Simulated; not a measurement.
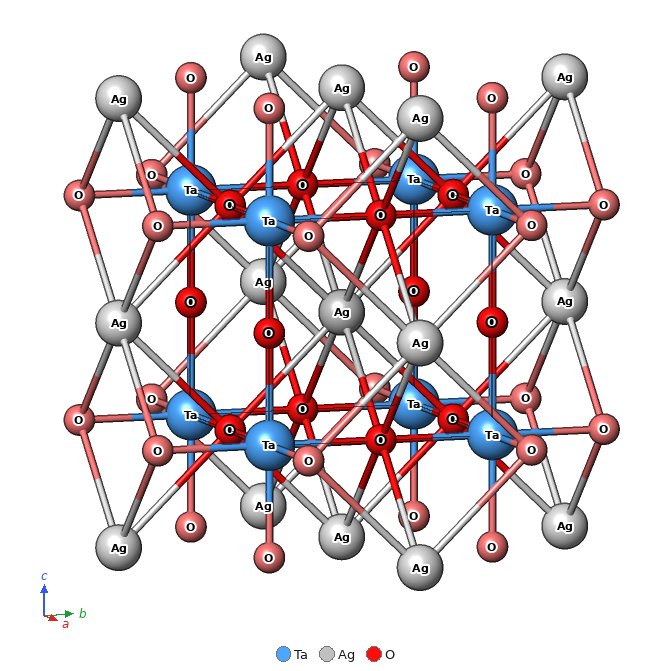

An orthographic ball-and-stick view of the structure, slightly off an axis. Thin lines show the conventional unit cell, with boundary atoms drawn in all their periodic places. Bonds that leave the box are completed with the atoms at their other ends, in fainter colours.

TaAgO3, space group P4/mmm (No. 123), a = 3.958 Å, b = 3.958 Å, c = 3.795 Å, α = 90.00°, β = 90.00°, γ = 90.00°. Origin of the cell: a structure listed in the Materials Project. The cell was then strained or its atoms displaced on purpose. The program was used for an electronic-structure calculation on it.

This one geometry was computed with an electronic-structure code (DFT, plane waves, PAW) at three levels of theory: HSE06, PBE and r2SCAN. It was relaxed with r2SCAN and then strained.

Which level gives the highest pressure at this volume, and what does that say about its equilibrium volume?

Answer. Highest: PBE (17.1 GPa), which points to the largest equilibrium volume. Lowest, with the smallest volume: HSE06 (11.2 GPa) and r2SCAN (11.2 GPa). Levels within 0.5 GPa of each other can't be told apart.

How does the band gap change with the level of theory?

Answer. PBE: a gap of 1.75 eV, indirect; r2SCAN: a gap of 2.37 eV, indirect; HSE06: a gap of 3.43 eV, indirect.

Collect the results in a table.

Answer.
| level | cutoff (eV) | k-mesh of the run's cell | gap (eV) | pressure (GPa) |
| --- | --- | --- | --- | --- |
| HSE06 | 420 | 4×4×4 | 3.43 | 11.2 |
| PBE | 420 | 6×6×6 | 1.75 | 17.1 |
| r2SCAN | 500 | 6×6×6 | 2.37 | 11.2 |

Gaps are taken on the k-mesh, the band path or extra points of each run.

Wall-clock times with 5 atoms in the input: PBE single point, 1.9 s; r2SCAN single point, 4 s; HSE06 single point, 37 s. They ran on 4 threads of Arm Neoverse V1. Launch command: `dft run input.yaml --threads 4 --pin off --max-ram 4608MiB --backend cpu --events-out ev --progress --plain --runs-dir out`. The times give a sense of scale, and aren't a controlled comparison. The hosts were shared, so the times are rough. The program was a development build.
